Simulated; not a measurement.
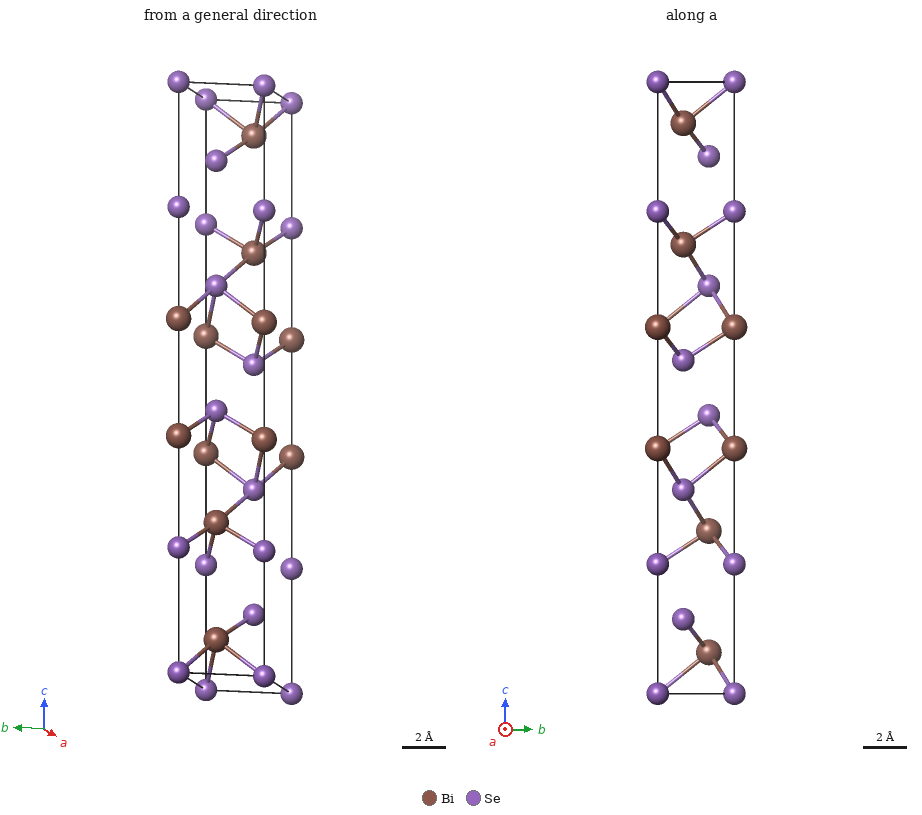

A ball-and-stick rendering, viewed from a general direction and along the a axis. The conventional unit cell is outlined; an atom on or near a face, edge or corner is repeated at each equivalent position.

Bond cut-offs: Bi–Se up to 3.48 Å (cut-off distances).

Which compound is drawn?

Bi$_{2}$Se$_{3}$. The cell holds 6 Bi, 9 Se, counting shared atoms by their share.

Which Bravais lattice does it have?

Rhombohedral (trigonal R) lattice; the crystal system is trigonal.

What is the Hermann-Mauguin symbol of the space group?

R-3m (No. 166), with Bi on 6c, Se on 3a and Se on 6c.

What kind of network do the bonds form?

The bonds build Bi2Se3 layers parallel to (001).

The structure was taken from a structure as deposited in the Crystallography Open Database. The cell was then strained or its atoms displaced on purpose. It was the input of a calculation with the program.

Timing: the run behind this (5 atoms in its input) needed 36 s of wall time on 2 threads of Intel Xeon 6975P-C (Granite Rapids), with a peak memory of 0.84 GiB. The host was shared, and the program was a development build.
